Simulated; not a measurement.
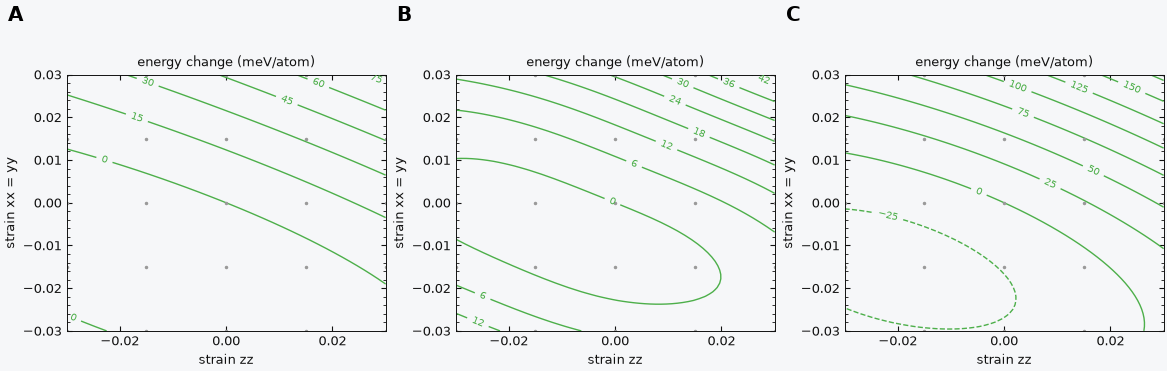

Each panel shows the map of the energy change over strain zz and strain xx = yy for one of these solids: Al, Fm-3m (No. 225), 16.6 Å³/atom; Cu, Fm-3m (No. 225), 11.8 Å³/atom; Rh, P6_3/mmc (No. 194), 14.3 Å³/atom.

Computed with an electronic-structure code: biaxial strain in the xy plane and strain along z of a crystal, fractional coordinates fixed, by plane-wave density functional theory with PAW datasets, free energies less that of the undisturbed cell, pressure positive in compression. Level: PBEsol, no spin polarisation.

Match the panels to the solids.

A is Cu (energy change from −10.40 meV/atom to 79.72 meV/atom); B is Al (energy change from −2.22 meV/atom to 45.41 meV/atom); C is Rh (energy change from −33 meV/atom to 182 meV/atom).

For Al, limits of the calculation: reference crystal is not relaxed.

For Cu, limits of the calculation: reference crystal is not relaxed.

For Rh, limits of the calculation: reference crystal is not relaxed.

Cost: 71 of the runs behind this (PBEsol single point) took 1.7 to 10 s of wall time each (median 6 s), on one thread of various Arm Neoverse processors. The hosts were shared, and the program was a development build.
